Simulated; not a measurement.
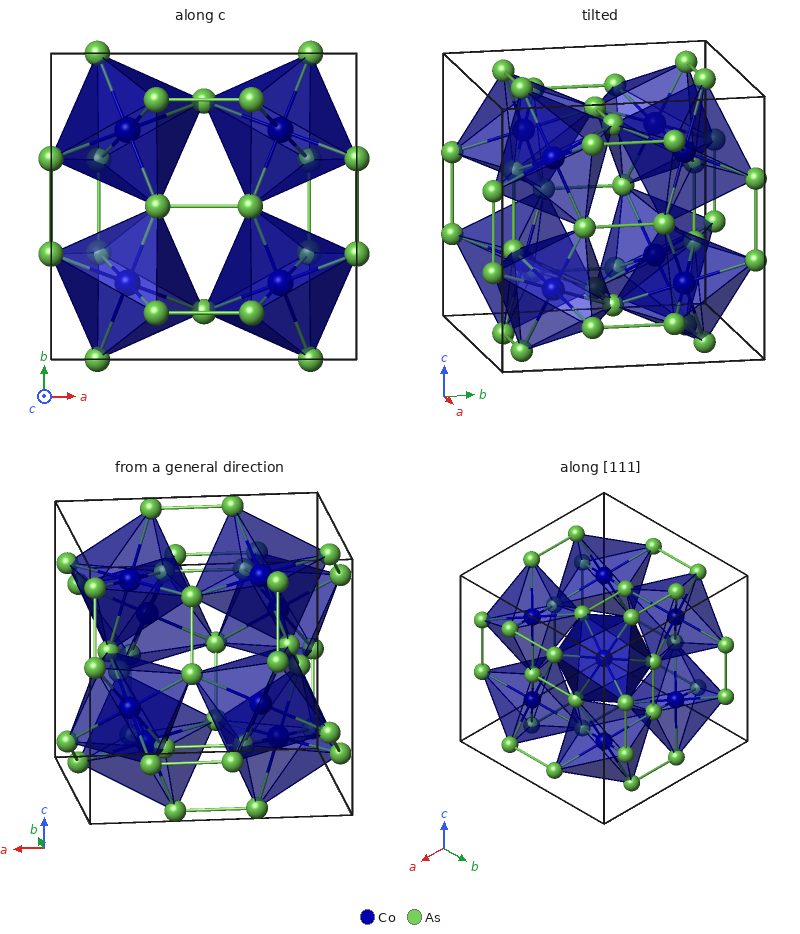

Polyhedral drawing of the structure, looking along the c axis, slightly off an axis, from a general direction and along [111]. Thin lines show the conventional unit cell, with boundary atoms drawn in all their periodic places.

The composition is CoAs3.

What does the coordination shell of Co look like?

Each Co has six As in a distorted octahedral arrangement.

What is the topology of the bonding, in broad terms?

The bonds build a three-dimensional framework.

What polyhedra appear, and what do they share?

The polyhedra are CoAs6 octahedra; they share corners.

The geometry is that of a structure as deposited in the Crystallography Open Database, scaled to 101.2 % of the listed volume, without relaxation. It was the input of a calculation with the program.

The run behind this (16 atoms in its input) took 3.2 min of wall time on 2 threads (processor not recorded). The program was a development build.
